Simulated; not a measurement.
**Run report: HfSeS, band-structure calculation (part 2 of 2)**

HfSeS (Cm, 3 atoms in the cell); DFT, HSE06, plane waves, PAW, no spin polarisation; cutoff 420 eV, 6×6×4 k-mesh, fixed occupations. The structure derives from a Materials Project entry. The geometry comes from this level: r2scan-rvv10 (a point of a series of strains). It belongs to a series of runs on one base structure; here: uniaxial_y strain -0.7%.

Geometry of the input (Å; fractional positions):
```
3.6902  0.0000  0.0000
-1.8451  3.1728  0.0000
0.0000  0.0000  6.0486
Hf 0.6667  0.3333  0.9879
Se 0.0005  0.0011  0.2544
S  0.3328  0.6656  0.7577
```

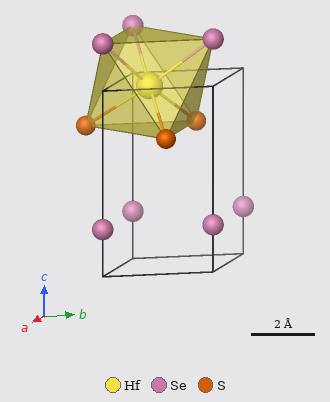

*The structure (polyhedral view of the cell of the calculation, seen slightly off an axis; polyhedra are completed across the faces of the cell).*

Output, continued
```
  k-point 1: bands = ["-56.1067", "-40.7188", "-40.7181", "-40.7119", "-40.7106", "-40.7101", "-23.3971", "-23.2802", "-23.2787", "-6.0979", "-6.0665", "-6.0469", "-6.0469", "-6.0415", "-6.0410", "-6.0339", "-5.1446", "-3.6402", "4.4926", "6.3069", "6.3540", "8.4113", "9.5164", "9.5636", "12.0014", "12.0670", "12.8378", "15.7730"]
  k-point 2: bands = ["-56.1067", "-40.7188", "-40.7181", "-40.7119", "-40.7106", "-40.7101", "-23.3971", "-23.2802", "-23.2787", "-6.0991", "-6.0665", "-6.0469", "-6.0469", "-6.0415", "-6.0410", "-6.0339", "-4.9977", "-3.8679", "5.2580", "6.3280", "6.3756", "7.2985", "9.4422", "9.4876", "11.9799", "12.0464", "12.9313", "16.0320"]
  k-point 46: bands = ["-56.1001", "-40.7187", "-40.7179", "-40.7113", "-40.7104", "-40.7095", "-23.4629", "-23.3565", "-23.3549", "-6.0710", "-6.0587", "-6.0523", "-6.0501", "-6.0453", "-6.0444", "-6.0369", "-3.8523", "-3.4272", "4.4448", "5.4487", "6.2356", "6.9176", "7.1352", "7.6849", "12.1721", "13.4647", "14.1764", "15.5615"]
```

File bands.tsv
```
# k_distance	band_0	band_1	band_2	band_3	band_4	band_5	band_6	band_7	band_8	band_9	band_10	band_11	band_12	band_13	band_14	band_15	band_16	band_17	band_18	band_19	band_20	band_21	band_22	band_23	band_24	band_25	band_26	band_27
# fermi_ev = 9.641495
# lock_threshold_ev = 1e-6
# [0, 0, 0] at k_distance = 0.000000
# [0.5, 0, 0] at k_distance = 0.984832
# [0.3333333333, 0.3333333333, 0] at k_distance = 1.555483
# [0, 0, 0.5] at k_distance = 2.809410
# [0.5, 0, 0.5] at k_distance = 3.794242
# [0.3333333333, 0.3333333333, 0.5] at k_distance = 4.364893
# levels_relative_to = fermi_ev
# free_energy_ev = -22099.484925
# largest_residual_norms_ev = 8.907e-5 1.045e-4 9.743e-5 1.044e-4 1.084e-4 9.044e-5 2.643e-4 3.641e-4 3.789e-4 1.746e-3 2.293e-3 2.628e-3 1.877e-3 1.893e-3 1.801e-3 1.647e-3 3.956e-4 3.677e-4 6.513e-4 6.839e-4 6.887e-4 1.080e-3 1.014e-3 9.232e-4 1.150e-3 1.296e-3 8.915e-4 1.232e-3
0.000000	-65.748169	-50.360280	-50.359614	-50.353424	-50.352087	-50.351566	-33.038549	-32.921673	-32.920238	-15.738015	-15.707969	-15.688406	-15.688380	-15.682956	-15.682456	-15.675431	-14.900091	-13.082318	-5.655831	-3.355170	-3.308529	-0.227982	-0.049215	0.000000	2.380995	2.445599	2.972317	5.624429
0.984832	-65.741556	-50.360170	-50.359413	-50.352877	-50.351973	-50.350855	-33.133164	-32.996492	-32.968326	-15.720160	-15.700074	-15.694244	-15.692844	-15.683911	-15.678369	-15.677042	-13.563354	-12.991330	-5.713526	-3.632938	-3.147447	-3.092405	-2.469734	-1.497781	1.497901	4.554592	4.660564	6.476967
1.555483	-65.740653	-50.360140	-50.359429	-50.352829	-50.351560	-50.351110	-33.071799	-33.064984	-32.991423	-15.701992	-15.699201	-15.695830	-15.694807	-15.690069	-15.688408	-15.677657	-13.373532	-12.942156	-4.815816	-4.476873	-3.935528	-2.937974	-2.501340	-2.270128	3.109856	3.958072	4.465279	5.926990
2.809410	-65.748167	-50.360283	-50.359616	-50.353430	-50.352086	-50.351566	-33.038628	-32.921666	-32.920230	-15.740554	-15.707984	-15.688425	-15.688395	-15.682947	-15.682451	-15.675433	-14.639213	-13.509388	-4.383521	-3.313507	-3.265924	-2.343022	-0.199305	-0.153927	2.338393	2.404914	3.289801	6.390535
3.794242	-65.741568	-50.360171	-50.359416	-50.352883	-50.351973	-50.350857	-33.133003	-32.996436	-32.968447	-15.719399	-15.700083	-15.694234	-15.692675	-15.683878	-15.678361	-15.677042	-13.638451	-12.886083	-5.838115	-4.319739	-3.234996	-2.938428	-1.333560	-1.246699	1.339845	4.547203	4.681918	5.944233
4.364893	-65.740659	-50.360142	-50.359430	-50.352830	-50.351562	-50.351112	-33.071720	-33.064876	-32.991345	-15.701953	-15.699206	-15.695785	-15.694671	-15.689971	-15.688429	-15.677659	-13.375019	-12.945352	-4.596585	-4.484342	-4.301815	-2.852728	-2.341308	-2.254969	3.286395	3.678471	3.841882	6.562389
```

File rho_z.tsv
```
# z_ang	rho[e/angstrom^3]
# format = dft-planar-average/11
# lattice	3.690166785	0.000000000	0.000000000
# lattice	-1.845083393	3.172768577	0.000000000
# lattice	0.000000000	0.000000000	6.048634221
# sites	3
# site	72	1.845083393	1.057561770	5.975729639
# site	34	0.000000000	0.003338708	1.538693153
# site	16	0.000000000	2.111868099	4.582845650
0.000000	2.290833e0
0.134414	1.977673e0
0.268828	1.498463e0
0.403242	1.022797e0
0.537656	6.700071e-1
0.672070	4.702211e-1
0.806485	3.984815e-1
0.940899	4.330794e-1
1.075313	5.869373e-1
1.209727	8.983014e-1
1.344141	1.330945e0
1.478555	1.661836e0
1.612969	1.627250e0
1.747383	1.247321e0
1.881797	7.977298e-1
2.016211	4.776727e-1
2.150626	2.988493e-1
2.285040	2.031921e-1
2.419454	1.459927e-1
2.553868	1.049866e-1
2.688282	7.518536e-2
2.822696	5.574414e-2
2.957110	4.465867e-2
3.091524	4.119585e-2
3.225938	4.478519e-2
3.360352	5.625069e-2
3.494766	7.675427e-2
3.629181	1.082311e-1
3.763595	1.512721e-1
3.898009	2.029140e-1
4.032423	2.551286e-1
4.166837	2.979182e-1
4.301251	3.260102e-1
4.435665	3.427677e-1
4.570079	3.570612e-1
4.704493	3.743133e-1
4.838907	3.933834e-1
4.973321	4.133823e-1
5.107736	4.493205e-1
5.242150	5.415093e-1
5.376564	7.463288e-1
5.510978	1.099528e0
5.645392	1.567800e0
5.779806	2.027698e0
5.914220	2.309146e0
```

File v_z.tsv
```
# z_ang	v_es[eV]	v_tot[eV]
# format = dft-planar-average/11
# xc	hse06
# density_cutoff_ev	1680
# datasets	Hf=:simpson_from_first_knot:soft:fock:shift=0	Se=:simpson_from_first_knot:soft:fock:shift=0	S=:simpson_from_first_knot:soft:fock:shift=0
# lattice	3.690166785	0.000000000	0.000000000
# lattice	-1.845083393	3.172768577	0.000000000
# lattice	0.000000000	0.000000000	6.048634221
# sites	3
# site	72	1.845083393	1.057561770	5.975729639
# site	34	0.000000000	0.003338708	1.538693153
# site	16	0.000000000	2.111868099	4.582845650
0.000000	-1.282281e-1	-1.053704e1
0.134414	2.414483e-1	-9.952662e0
0.268828	9.610656e-1	-8.920735e0
0.403242	2.040799e0	-7.522505e0
0.537656	3.295159e0	-6.009404e0
0.672070	4.283030e0	-4.831010e0
0.806485	4.902997e0	-4.084469e0
0.940899	5.392163e0	-3.574703e0
1.075313	5.910483e0	-3.160924e0
1.209727	6.439273e0	-2.806686e0
1.344141	6.907860e0	-2.461055e0
1.478555	7.311058e0	-2.050120e0
1.612969	7.667840e0	-1.544038e0
1.747383	8.021761e0	-8.943358e-1
1.881797	8.430148e0	-6.482817e-2
2.016211	8.983832e0	9.968580e-1
2.150626	9.837381e0	2.397387e0
2.285040	1.110505e1	4.229466e0
2.419454	1.257729e1	6.266195e0
2.553868	1.375997e1	7.975236e0
2.688282	1.446033e1	9.164811e0
2.822696	1.487038e1	9.987571e0
2.957110	1.509505e1	1.046694e1
3.091524	1.517269e1	1.063040e1
3.225938	1.511226e1	1.049205e1
3.360352	1.490503e1	1.003638e1
3.494766	1.450921e1	9.231139e0
3.629181	1.385844e1	8.075698e0
3.763595	1.278334e1	6.462090e0
3.898009	1.116108e1	4.276661e0
4.032423	9.234320e0	1.807806e0
4.166837	7.484626e0	-4.657434e-1
4.301251	6.194988e0	-2.266553e0
4.435665	5.301065e0	-3.586372e0
4.570079	4.622497e0	-4.531170e0
4.704493	4.052993e0	-5.191652e0
4.838907	3.573786e0	-5.647922e0
4.973321	3.248296e0	-5.936477e0
5.107736	3.054444e0	-6.206253e0
5.242150	2.787387e0	-6.649856e0
5.376564	2.224625e0	-7.404573e0
5.510978	1.385533e0	-8.467444e0
5.645392	5.835712e-1	-9.528469e0
5.779806	4.949948e-2	-1.029580e1
5.914220	-1.869127e-1	-1.064874e1
```

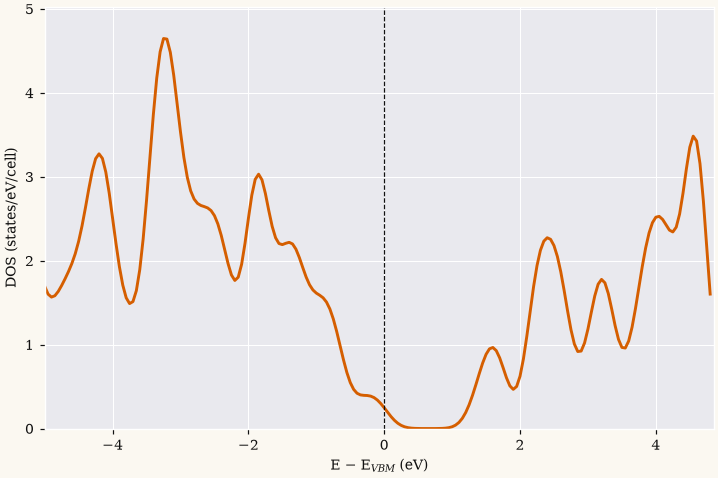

*Density of states (the curve is built from the levels of the k mesh with Gaussians 0.4 eV wide, which also blur the band edges), with energies from the valence-band top.*

There is a gap of 1.34 eV on the k-point mesh. Small ripples come from the finite k-point mesh.

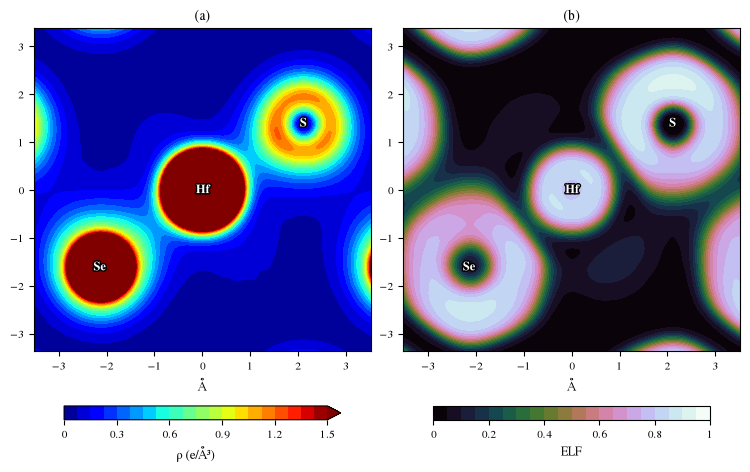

*(a) valence charge density (pseudo); (b) ELF on the (010) plane of the conventional cell.*

The section cuts through Hf, Se and S sites. Hf–S (2.54 Å): ρ is about 0.47 e/Å³ halfway; the ELF is about 0.40 at the midpoint. Hf–Se (2.66 Å): ρ at the midpoint is about 0.43 e/Å³; the ELF is about 0.50 at the midpoint. Away from the nuclei the density in this plane falls to 0.009 e/Å³ at its lowest. The strong features right at Hf lie inside the PAW spheres (semicore, d or f shells) and say nothing about bonding. The fields are those of the smooth PAW valence density.

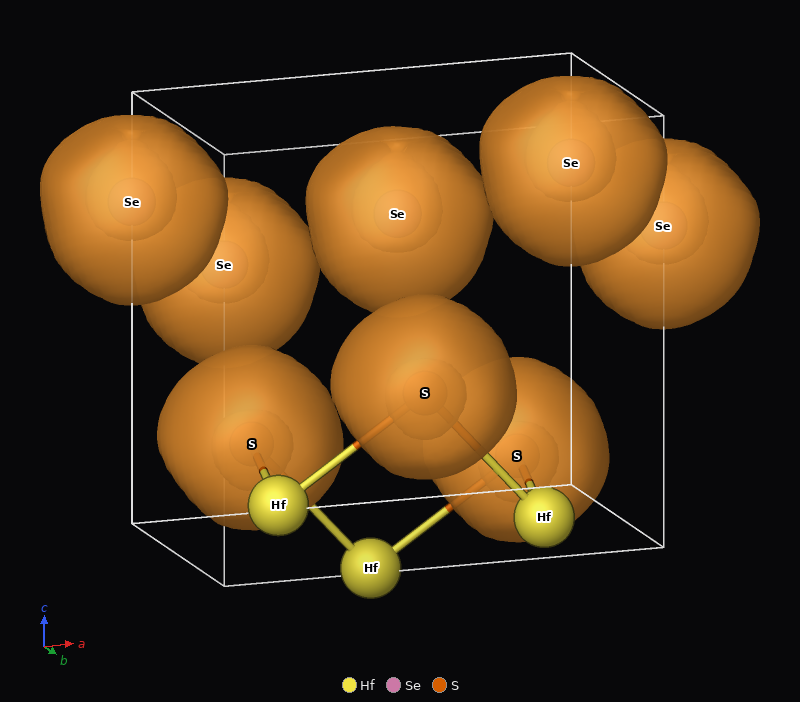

*Isosurface of the ELF at 0.7 (orange), seen at an oblique angle. Core shells and regions of very low density are left out. Sticks mark near contacts. The outline is the cell set on symmetry axes.*

Along the contacts the grid gives the following. Hf–S (2.54 Å): the ELF is about 0.40 at the midpoint. Hf–Se (2.66 Å): the ELF is about 0.50 at the midpoint.

Key numbers

```json
{"quantity": "outcome", "value": "converged"}
{"quantity": "space group (tolerance 0.01 Å)", "value": "Cm (8)"}
{"quantity": "electrons treated", "value": "48"}
{"quantity": "free energy", "value": "−22099.4849 eV"}
{"quantity": "Fermi energy", "value": "9.641 eV"}
{"quantity": "gap on the k-point mesh", "value": "1.34 eV"}
{"quantity": "pressure", "value": "1.74 GPa"}
{"quantity": "largest force (length of the vector)", "value": "0.048 eV/Å"}
{"quantity": "hardware", "value": "4 threads of Arm Neoverse V1, 24 GiB of memory available, shared host"}
{"quantity": "wall time", "value": "1.9 min (CPU time 7.1 min)"}
{"quantity": "peak memory", "value": "2.7 GiB"}
```

Warnings of the run: the exchange loop's threshold is looser than advised for the stress; the SCF threshold is looser than advised for the printed stress. Spin–orbit coupling is left out, which matters for Hf.
